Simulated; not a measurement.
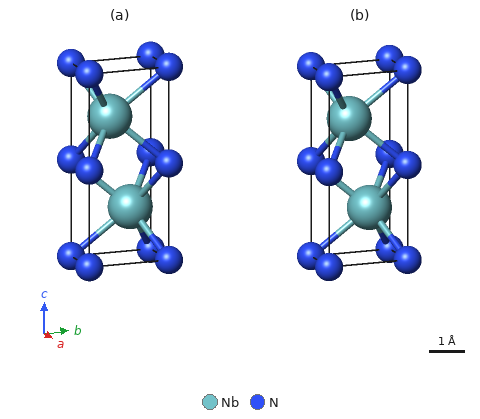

The structure of solid NbN (set up in P6_3/mmc) before (left) and after (right) a relaxation, at one scale.

A ball-and-stick model of the cell of the calculation, seen slightly off an axis.

Case: relaxed again under DFT LDA, scalar-relativistic, plane waves, PAW.

Level of theory: DFT LDA, scalar-relativistic, plane waves, PAW. Settings: plane-wave cutoff 420 eV; k-point mesh 18 × 18 × 8; occupations gaussian; smearing width 0.1 eV; no spin polarisation; cell and atoms relaxed; force threshold 0.005 eV/Å; at most 50 steps.

**Summarise the run.**

No atom moves by more than 0.005 Å relative to the cell. The volume changes by −4.4 %, with a = b 2.983 → 2.942 Å (−1.4 %), c 5.569 → 5.477 Å (−1.7 %). Some distances before and after: Nb–Nb 3.274 → 3.222 Å, Nb–Nb 2.983 → 2.942 Å, N–Nb 2.215 → 2.182 Å. The space group stays P6_3/mmc (No. 194). The energy falls by 88.7 meV per cell of the calculation in 5 accepted moves (7 points after the start). All forces vanish by symmetry, so only the cell relaxes. The pressure goes from −14.53 to 0.00 GPa. At 2 points the geometry stayed and the basis and grid were re-selected for the new cell (energy shift of 5.0 meV per cell of the calculation at most each time). The run took 63 s on 1 thread of Intel(R) Xeon(R) Processor @ 2.70GHz, with other jobs on the host, peak memory 0.45 GiB.
